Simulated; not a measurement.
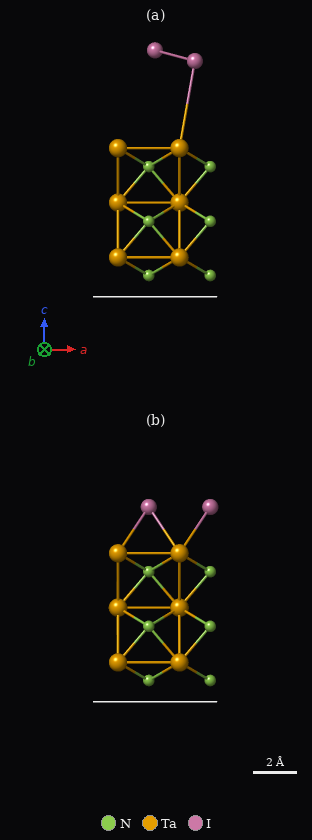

The structure of a slab of composition Ta$_{6}$IN$_{6}$ (cut from the P-6m2 phase) before (top) and after (bottom) a constrained relaxation, at one scale.

Style: ball-and-stick. Shown: the cell of the calculation, outlined in the plane, without the vacuum (origin shifted), along the b axis.

Case: 1 I2 a cell, tilted, over a bridge N-Ta site. The slab is the (1 0 0) face of TaN with I2 on it. 12 atoms are held fixed.

Computed with DFT PBE+D3(BJ), scalar-relativistic, plane waves, PAW. (plane-wave cutoff 420 eV; k-point mesh 3 × 3 × 1; occupations gaussian; smearing width 0.1 eV; no spin polarisation; dipole correction; atoms relaxed in a fixed cell; force threshold 0.04 eV/Å; at most 100 steps)

Question: Summarise the run.

Answer: The atom that moves furthest is an I atom (2.96 Å at 35° to the normal (−c side)). By element the largest moves are I 2.96 Å, Ta 0.01 Å, N 0.01 Å. The cell stays as it was. Among the contacts that change: I–Ta 5.823 → 2.990 Å, I–Ta 5.676 → 2.990 Å, I–Ta 5.113 → 2.988 Å, I–Ta 4.902 → 2.985 Å. New bonds form, among them: I–Ta (4.67 → 2.99 Å), I–Ta (4.69 → 2.99 Å), I–Ta (4.73 → 2.99 Å), I–Ta (4.90 → 2.99 Å). Bonds break, among them: I–I (2.76 → 4.11 Å). Over 26 accepted moves (27 points after the start) the energy falls by 6.044 eV per cell of the calculation. The largest force component goes from 0.42 to 0.013 eV/Å. 1 step only repeated the SCF at the same geometry. The run took 15 min on 4 threads of Intel(R) Xeon(R) Platinum 8488C (Sapphire Rapids), on a shared host, peak memory 2.6 GiB.

Limits of the set-up: the periodic images lie only 5.8 Å apart, so the values are limited by the cell's size.
